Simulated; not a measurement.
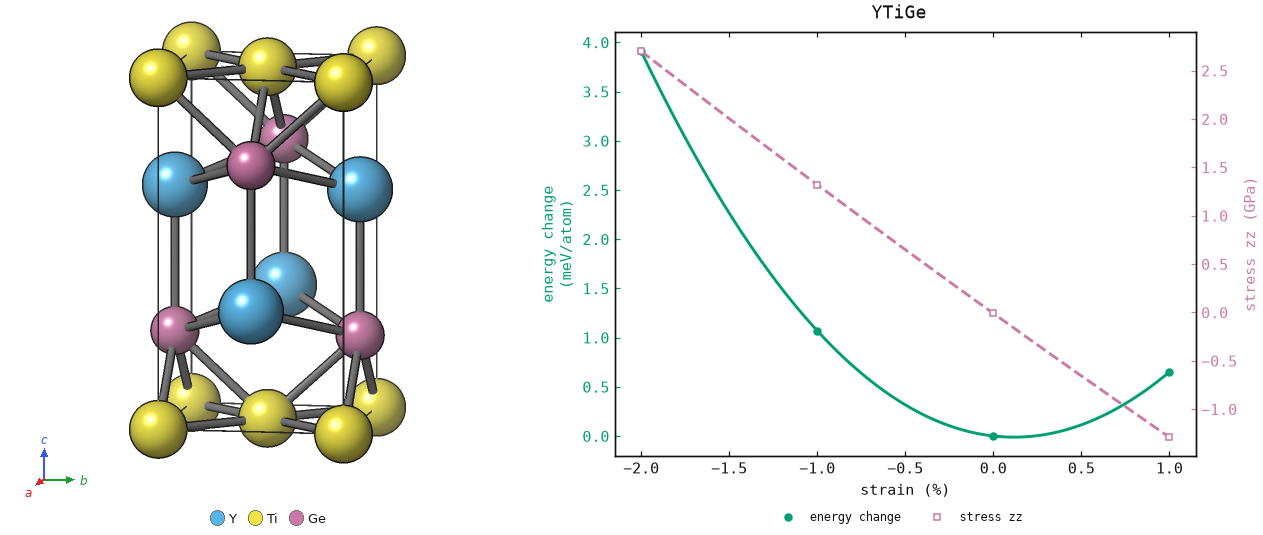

The picture above shows the energy change and stress zz against strain for YTiGe, space group P4/nmm (No. 129). The cell is drawn beside the plot.

Starting cell:
```yaml
crystal:
  lattice:
    - [4.05599, 0.00000, 0.00000]
    - [0.00000, 4.05599, 0.00000]
    - [0.00000, 0.00000, 7.65865]
  atoms:
    - { symbol: Y, position: [0.50000, 0.00000, 0.65804] }
    - { symbol: Y, position: [0.00000, 0.50000, 0.34196] }
    - { symbol: Ti, position: [0.00000, 0.00000, 0.00000] }
    - { symbol: Ti, position: [0.50000, 0.50000, 0.00000] }
    - { symbol: Ge, position: [0.50000, 0.00000, 0.24306] }
    - { symbol: Ge, position: [0.00000, 0.50000, 0.75694] }
```

Calculation: energy, stress and cell of a relaxed crystal along a series of strains, atoms and what the cell freedom names relaxed within the symmetry; stress is positive in compression; plane waves with PAW datasets, Γ-centred k mesh; energies extrapolated to zero smearing. Level: r2SCAN, no spin polarisation.

wave cutoff 500 eV; k mesh 10×10×6; occupations Gaussian; smearing width 0.1 eV; strain kind uniaxial along c; cell freedom lengths a and b free, angles held.

### Does the undistorted structure sit at the bottom of the curve?

Yes: the energy rises on both sides of the starting structure, which is therefore a minimum along this path.

### Read off the course of the stress zz.

It falls from 2.70 GPa at strain −2 % to −1.29 GPa at 1 %, and changes sign near 0 %.

### Is there a gap?

No, the levels on the k mesh show a metal at every point.

Wall-clock times with 6 atoms in the input: r2SCAN single point, 77 s; r2SCAN cell relaxation (3 runs), 5.3 to 7.2 min each. They ran on one thread of Arm Neoverse V1. Launch command: `dft run input.yaml --threads 1 --pin off --max-ram 2560MiB --backend cpu --events-out ev --progress --plain --runs-dir out`. This isn't a like-for-like benchmark. The hosts were shared with other jobs. The program was a development build.
